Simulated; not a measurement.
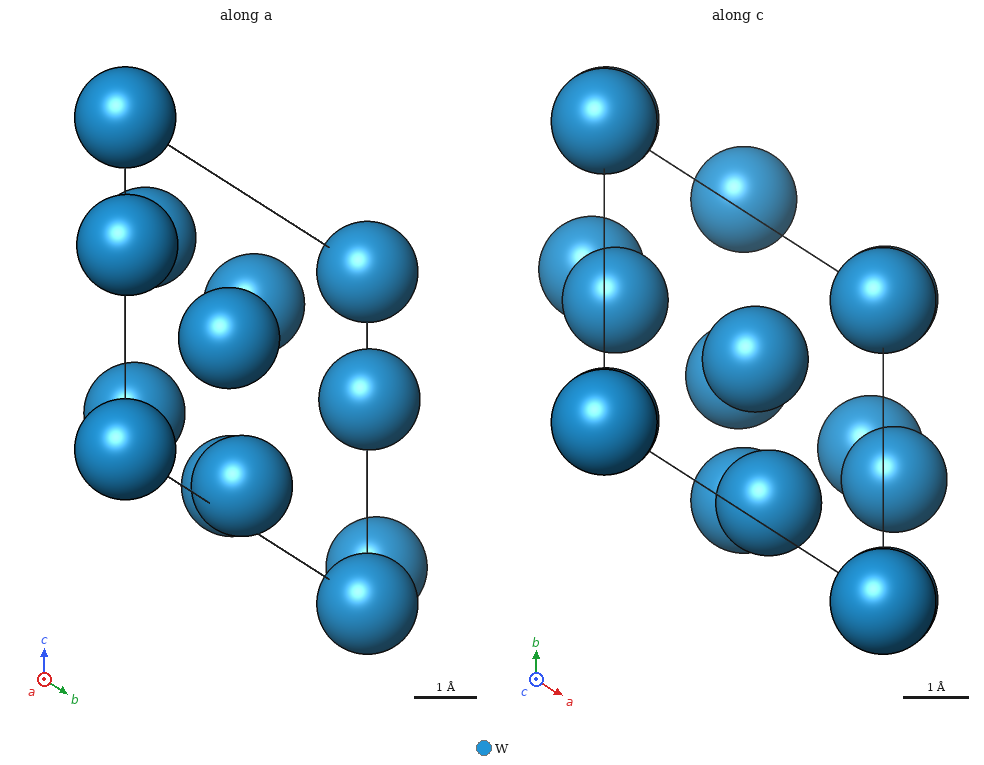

The structure above is drawn in spheres-only style and viewed along the a axis and along the c axis. One unit cell is outlined, and atoms on its boundary appear in each equivalent place. Some atoms of the next cells are drawn as well.

W, a = 5.17 Å, b = 5.28 Å, c = 5.42 Å, α = 117.31°, β = 92.22°, γ = 117.53°.

Level of theory and settings: DFT PBEsol, scalar-relativistic, plane waves, PAW, a 420 eV plane-wave basis, k-points about 0.15 Å⁻¹ apart, Gaussian smearing of 0.15 eV, no spin polarisation.

Predict the gap.

Answer. No gap: in this calculation bands cross the Fermi level.

What is the computed pressure?

Answer. The computed pressure is 102.9 GPa (compressed: it would expand). The stress isn't hydrostatic: its largest component is 112.8 GPa in size.

Origin of the cell: a structure as deposited in the Crystallography Open Database. The cell was then strained or its atoms displaced on purpose. It was run through an electronic-structure code as a DFT input.

At this level of theory the run's own cell isn't at rest (compressed, at 103 GPa and forces up to 13.6 eV/Å), so its distances can differ from those at equilibrium, the more so the softer the solid.

Time and hardware: the PBEsol single point behind this (8 atoms in its input) took 2.3 min (wall time) on 2 threads of AMD EPYC 7R43 (Zen 3), with a peak memory of 2.5 GiB. The command was `dft run input.yaml --threads 2 --pin off --max-ram 5120MiB --backend cpu --events-out ev --progress --plain --runs-dir out`. The host was shared, and the program was a development build.
